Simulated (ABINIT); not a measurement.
## Single-point calculation, with input and output: ZrSe$_{2}$

The run: single-point calculation of ZrSe$_{2}$ (P-3m1, 3 atoms in the cell). Method and program: Kohn-Sham DFT of a periodic cell, HSE03, SG15 NC PBE v1.2, no spin polarisation (ABINIT 10.8.3).

The structure derives from an entry of the Crystallography Open Database.

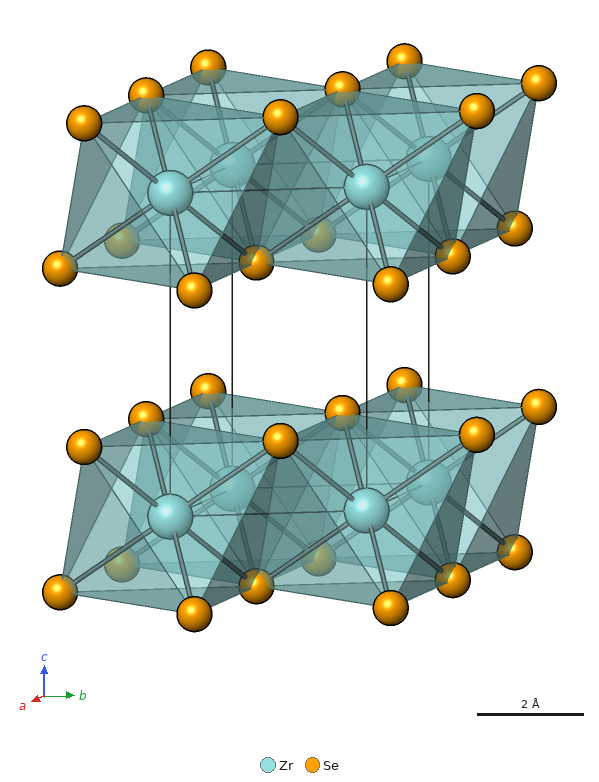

*The input geometry (polyhedral view of the cell of the calculation, seen slightly off an axis; polyhedra are completed across the faces of the cell). An atom can appear more than once, as a periodic image.*

## The input
```
# Pseudopotentials
pp_dirpath "./"
pseudos "Zr_ONCV_PBE-1.2.upf, Se_ONCV_PBE-1.2.upf"

# Structure
acell 7.1771798213 7.1771798214 11.7011841637
rprim
     1.0000000000     0.0000000000     0.0000000000
    -0.5000000000     0.8660254038     0.0000000000
     0.0000000000     0.0000000000     1.0000000000
ntypat 2
znucl 40 34
natom 3
typat 1 2 2
xred
     0.0000000000     0.0000000000     0.0000000000
     0.6666666667     0.3333333333     0.7500000000
     0.3333333333     0.6666666667     0.2500000000

# Plane-wave basis
ecut 22.0

# k points
kptopt 1
ngkpt 4 4 2
nshiftk 1
shiftk 0.0 0.0 0.0

# Exchange and correlation
ixc -427

# Bands and occupations
nband 16
occopt 3
tsmear 0.00183747

# SCF cycle
nstep 60
toldfe 1.0e-7

# Output
iomode 3
prtwf 0
prteig 0
prtebands 0
prtden 1
prtvha 1
prtvclmb 1
prtpot 1
prtelf 1
```

Hardware: 4 threads of Arm Neoverse V2, 24 GiB of memory available, shared host.

Launch command:
```bash
mpirun --bind-to none -np 4 abinit run.abi > log 2>&1
```

## What the program printed
```
.Version 10.8.3 of ABINIT
 Symmetries : space group P-3 m 1 (#164); Bravais hP (primitive hexag.)
================================================================================
 Values of the parameters that define the memory need of the present run
     intxc =       0    ionmov =       0      iscf =       7    lmnmax =       6
     lnmax =       6     mgfft =      50  mpssoang =       3    mqgrid =    3001
     natom =       3  nloc_mem =       1    nspden =       1   nspinor =       1
    nsppol =       1      nsym =      12    n1xccc =       0    ntypat =       2
    occopt =       3   xclevel =       2
       mpw =        2587          nfft =       51200          nkpt =           8
================================================================================
================================================================================

--------------------------------------------------------------------------------
------------- Echo of variables that govern the present computation ------------
--------------------------------------------------------------------------------
 -outvars: echo values of preprocessed input variables --------
            acell      7.1771798213E+00  7.1771798214E+00  1.1701184164E+01 Bohr
              amu      9.12240000E+01  7.89600000E+01
             ecut      2.20000000E+01 Hartree
              ixc        -427
         kptrlatt        4    0    0      0    4    0      0    0    2
          kptrlen      2.34023683E+01
            natom           3
            nband          16
          nbandhf          16
            ngfft          32      32      50
             nkpt           8
           nkpthf          32
            nstep          60
             nsym          12
           ntypat           2
           occopt           3
        prtebands           0
           prteig           0
           prtelf           1
           prtpot           1
         prtvclmb           1
           prtvha           1
            prtwf           0
            rprim      1.0000000000E+00  0.0000000000E+00  0.0000000000E+00
                      -5.0000000000E-01  8.6602540380E-01  0.0000000000E+00
                       0.0000000000E+00  0.0000000000E+00  1.0000000000E+00
          spgroup         164
           toldfe      1.00000000E-07 Hartree
           tsmear      1.83747000E-03 Hartree
            typat      1  2  2
          usefock           1
           xangst      0.0000000000E+00  0.0000000000E+00  0.0000000000E+00
                       1.8989999987E+00  1.0963881605E+00  4.6439999969E+00
                      -1.7639203761E-11  2.1927763210E+00  1.5479999990E+00
            xcart      0.0000000000E+00  0.0000000000E+00  0.0000000000E+00
                       3.5885899106E+00  2.0718733510E+00  8.7758881228E+00
                      -3.3333264188E-11  4.1437467020E+00  2.9252960409E+00
             xred      0.0000000000E+00  0.0000000000E+00  0.0000000000E+00
                       6.6666666667E-01  3.3333333333E-01  7.5000000000E-01
                       3.3333333333E-01  6.6666666667E-01  2.5000000000E-01
            znucl       40.00000   34.00000

================================================================================

 chkinp: Checking input parameters for consistency.

================================================================================
== DATASET  1 ==================================================================

--- !DatasetInfo
iteration_state: {dtset: 1, }
dimensions: {natom: 3, nkpt: 8, mband: 16, nsppol: 1, nspinor: 1, nspden: 1, mpw: 2587, }
cutoff_energies: {ecut:  22.0, pawecutdg:  -1.0, }
electrons: {nelect:   2.40000000E+01, charge:   0.00000000E+00, occopt:   3.00000000E+00, tsmear:   1.83747000E-03, }
meta: {optdriver: 0, ionmov: 0, optcell: 0, iscf: 7, paral_kgb: 0, }
...

 Real(R)+Recip(G) space primitive vectors, cartesian coordinates (Bohr,Bohr^-1):
 R(1)=  7.1771798  0.0000000  0.0000000  G(1)=  0.1393305  0.0804425  0.0000000
 R(2)= -3.5885899  6.2156201  0.0000000  G(2)=  0.0000000  0.1608850  0.0000000
 R(3)=  0.0000000  0.0000000 11.7011842  G(3)=  0.0000000  0.0000000  0.0854614
 Unit cell volume ucvol=  5.2199711E+02 bohr^3
 Angles (23,13,12)=  9.00000000E+01  9.00000000E+01  1.20000000E+02 degrees

 getcut: wavevector=  0.0000  0.0000  0.0000  ngfft=  32  32  50
         ecut(hartree)=     22.000   => boxcut(ratio)=   2.02378

--- Pseudopotential description ------------------------------------------------
- pspini: atom type   1  psp file is ./Zr_ONCV_PBE-1.2.upf
12 -101130 2 -1 602                           pspcod,pspxc,lmax,lloc,mmax
     nproj     2     2     2

- pspini: atom type   2  psp file is ./Se_ONCV_PBE-1.2.upf
12 -101130 2 -1 602                           pspcod,pspxc,lmax,lloc,mmax
     nproj     2     2     2

   6.44557017E+02                                ecore*ucvol(ha*bohr**3)
--------------------------------------------------------------------------------

================================================================================

--- !BeginCycle
iteration_state: {dtset: 1, }
solver: {iscf: 7, nstep: 60, nline: 4, wfoptalg: 0, }
tolerances: {toldfe: 1.00E-07, }
...

     iter   Etot(hartree)      deltaE(h)  residm     vres2
 ETOT  1  -64.892315097400    -6.489E+01 2.405E-02 1.579E+02
 ETOT  2  -66.707255764075    -1.815E+00 4.890E-03 8.159E+01
 ETOT  3  -66.724673012728    -1.742E-02 1.292E-03 2.457E+01
 ETOT  4  -66.727442344908    -2.769E-03 1.271E-03 2.612E+00
 ETOT  5  -66.728032721987    -5.904E-04 2.665E-04 9.188E-01
 ETOT  6  -66.728158648589    -1.259E-04 1.676E-04 1.259E-01
 ETOT  7  -66.728180512512    -2.186E-05 1.046E-04 4.542E-02
 ETOT  8  -66.728184677417    -4.165E-06 4.300E-05 1.108E-02
 ETOT  9  -66.728186075140    -1.398E-06 2.159E-05 7.275E-05
 ETOT 10  -66.728186129085    -5.395E-08 1.375E-05 2.093E-04
 ETOT 11  -66.728186212010    -8.292E-08 1.580E-05 5.655E-06

 At SCF step   11, etot is converged :
  for the second time, diff in etot=  8.292E-08 < toldfe=  1.000E-07

 Compute ELF
--------------------------------------------------------------------------------

 Compute kinetic energy density

 Compute gradient of the electron density
 Electron Localization Function (ELF) [min:0;max:1]
)     Maximum=    9.0936E-01  at reduced coord.    0.6875    0.3438    0.6000
)     Minimum=    4.5696E-06  at reduced coord.    0.3125    0.6563    0.2400
   Integrated=    2.0080E+02

--------------------------------------------------------------------------------
 End of ELF section

 Cartesian components of stress tensor (hartree/bohr^3)
  sigma(1 1)= -3.17090891E-05  sigma(3 2)=  0.00000000E+00
  sigma(2 2)= -3.17090892E-05  sigma(3 1)=  0.00000000E+00
  sigma(3 3)= -3.70120789E-05  sigma(2 1)=  1.87738708E-14

--- !ResultsGS
iteration_state: {dtset: 1, }
comment   : Summary of ground state results
lattice_vectors:
- [  7.1771798,   0.0000000,   0.0000000, ]
- [ -3.5885899,   6.2156201,   0.0000000, ]
- [  0.0000000,   0.0000000,  11.7011842, ]
lattice_lengths: [   7.17718,    7.17718,   11.70118, ]
lattice_angles: [ 90.000,  90.000, 120.000, ] # degrees, (23, 13, 12)
lattice_volume:   5.2199711E+02
convergence: {deltae: -8.292E-08, res2:  5.655E-06, residm:  1.580E-05, diffor: null, }
etotal    :  -6.67281862E+01
entropy   :   0.00000000E+00
fermie    :   2.08462945E-01
cartesian_stress_tensor: # hartree/bohr^3
- [ -3.17090891E-05,   1.87738708E-14,   0.00000000E+00, ]
- [  1.87738708E-14,  -3.17090892E-05,   0.00000000E+00, ]
- [  0.00000000E+00,   0.00000000E+00,  -3.70120789E-05, ]
pressure_GPa:   9.8492E-01
xred      :
- [  0.0000E+00,   0.0000E+00,   0.0000E+00, Zr]
- [  6.6667E-01,   3.3333E-01,   7.5000E-01, Se]
- [  3.3333E-01,   6.6667E-01,   2.5000E-01, Se]
cartesian_forces: # hartree/bohr
- [ -0.00000000E+00,  -2.95735441E-26,  -0.00000000E+00, ]
- [ -3.84171607E-26,   8.13272463E-26,  -1.49486701E-03, ]
- [  3.84171607E-26,  -5.17537022E-26,   1.49486701E-03, ]
force_length_stats: {min:   2.95735441E-26, max:   1.49486701E-03, mean:   9.96578007E-04, }
...

 Integrated electronic density in atomic spheres:
 ------------------------------------------------
 Atom  Sphere_radius  Integrated_density
    1        2.00000          8.25998606
    2        2.00000          3.33544352
    3        2.00000          3.33544352
================================================================================

 ----iterations are completed or convergence reached----

 Mean square residual over all n,k,spin=   28.246E-08; max=  15.804E-06
 reduced coordinates (array xred) for    3 atoms
       0.000000000000      0.000000000000      0.000000000000
       0.666666666667      0.333333333333      0.750000000000
       0.333333333333      0.666666666667      0.250000000000
 rms dE/dt=  8.2457E-03; max dE/dt=  1.7492E-02; dE/dt below (all hartree)
    1       0.000000000000      0.000000000000      0.000000000000
    2       0.000000000000     -0.000000000000      0.017491714187
    3      -0.000000000000      0.000000000000     -0.017491714187

 cartesian coordinates (angstrom) at end:
    1      0.00000000000000     0.00000000000000     0.00000000000000
    2      1.89899999869529     1.09638816047789     4.64399999685630
    3     -0.00000000001764     2.19277632095579     1.54799999895210

 cartesian forces (hartree/bohr) at end:
    1     -0.00000000000000    -0.00000000000000    -0.00000000000000
    2     -0.00000000000000     0.00000000000000    -0.00149486701024
    3      0.00000000000000    -0.00000000000000     0.00149486701024
 frms,max,avg= 7.0468707E-04 1.4948670E-03   0.000E+00  0.000E+00  0.000E+00 h/b

 cartesian forces (eV/Angstrom) at end:
    1     -0.00000000000000    -0.00000000000000    -0.00000000000000
    2     -0.00000000000000     0.00000000000000    -0.07686915232091
    3      0.00000000000000    -0.00000000000000     0.07686915232091
 frms,max,avg= 3.6236466E-02 7.6869152E-02   0.000E+00  0.000E+00  0.000E+00 e/A
 length scales=  7.177179821300  7.177179821400 11.701184163700 bohr
              =  3.797999997408  3.797999997461  6.191999995808 angstroms
 Fermi (or HOMO) energy (hartree) =   0.20846   Average Vxc (hartree)=  -0.29131
 Eigenvalues (hartree) for nkpt=   8  k points:
 kpt#   1, nband= 16, wtk=  0.03125, kpt=  0.0000  0.0000  0.0000 (reduced coord)
  -1.76537   -0.90133   -0.89599   -0.89599   -0.34306   -0.29012   -0.00056    0.07729
   0.07729    0.18762    0.18762    0.19061    0.25533    0.25533    0.27775    0.37979
      occupation numbers for kpt#   1
   2.00000    2.00000    2.00000    2.00000    2.00000    2.00000    2.00000    2.00000
   2.00000    1.99998    1.99998    1.99988    0.00000    0.00000    0.00000    0.00000
 prteigrs : prtvol=0 or 1, do not print more k-points.

--- !EnergyTerms
iteration_state     : {dtset: 1, }
comment             : Components of total free energy in Hartree
kinetic             :  2.01566925304275E+01
hartree             :  1.66125533451004E+01
xc                  : -8.36465479283425E+00
Ewald energy        : -4.65199731973821E+01
psp_core            :  1.23479038554370E+00
local_psp           : -5.81007932213385E+01
non_local_psp+x     :  8.25319896009825E+00
internal            : -6.67281859903852E+01
'-kT*entropy'       : -2.21624784680688E-07
total_energy        : -6.67281862120099E+01
...

--- !EnergyTermsDC
iteration_state     : {dtset: 1, }
comment             : '"Double-counting" decomposition of free energy'
band_energy         : -9.09111503591403E+00
Ewald energy        : -4.65199731973821E+01
psp_core            :  1.23479038554370E+00
xc_dc               : -1.23519645393680E+01
internal            : -6.67282623871205E+01
'-kT*entropy'       : -2.21624784680688E-07
total_energy_dc     : -6.67282626087453E+01
...

 Cartesian components of stress tensor (hartree/bohr^3)
  sigma(1 1)= -3.17090891E-05  sigma(3 2)=  0.00000000E+00
  sigma(2 2)= -3.17090892E-05  sigma(3 1)=  0.00000000E+00
  sigma(3 3)= -3.70120789E-05  sigma(2 1)=  1.87738708E-14

-Cartesian components of stress tensor (GPa)         [Pressure=  9.8492E-01 GPa]
- sigma(1 1)= -9.32913609E-01  sigma(3 2)=  0.00000000E+00
- sigma(2 2)= -9.32913614E-01  sigma(3 1)=  0.00000000E+00
- sigma(3 3)= -1.08893296E+00  sigma(2 1)=  5.52346349E-10

== END DATASET(S) ==============================================================
================================================================================

 -outvars: echo values of variables after computation  --------
            acell      7.1771798213E+00  7.1771798214E+00  1.1701184164E+01 Bohr
           etotal     -6.6728186212E+01
            fcart     -0.0000000000E+00 -2.9573544125E-26 -0.0000000000E+00
                      -3.8417160739E-26  8.1327246343E-26 -1.4948670102E-03
                       3.8417160739E-26 -5.1753702218E-26  1.4948670102E-03
            rprim      1.0000000000E+00  0.0000000000E+00  0.0000000000E+00
                      -5.0000000000E-01  8.6602540380E-01  0.0000000000E+00
                       0.0000000000E+00  0.0000000000E+00  1.0000000000E+00
           strten     -3.1709089080E-05 -3.1709089229E-05 -3.7012078895E-05
                       0.0000000000E+00  0.0000000000E+00  1.8773870816E-14
           xangst      0.0000000000E+00  0.0000000000E+00  0.0000000000E+00
                       1.8989999987E+00  1.0963881605E+00  4.6439999969E+00
                      -1.7639203761E-11  2.1927763210E+00  1.5479999990E+00
             xred      0.0000000000E+00  0.0000000000E+00  0.0000000000E+00
                       6.6666666667E-01  3.3333333333E-01  7.5000000000E-01
                       3.3333333333E-01  6.6666666667E-01  2.5000000000E-01
 Calculation completed.
```

## Results in brief

- outcome: converged
- space group (tolerance 0.01 Å): P-3m1 (164)
- electrons treated: 24
- free energy: −1815.7664 eV
- Fermi energy: 5.673 eV
- gap on the k-point mesh: 1.01 eV
- pressure: 0.98 GPa
- largest force (length of the vector): 0.077 eV/Å
- wall time: 7.2 min (CPU time 29 min)
- peak memory: 0.4 GiB

## Remarks

The settings depart from the standard set-up of this series, which can bear on the numbers. Points of doubt noted for this run: coarse exchange mesh; cutoff too low for stress; libxc hse convention. So coarse a mesh can miss the band edges, so the true gap of this method can be much smaller, or zero.
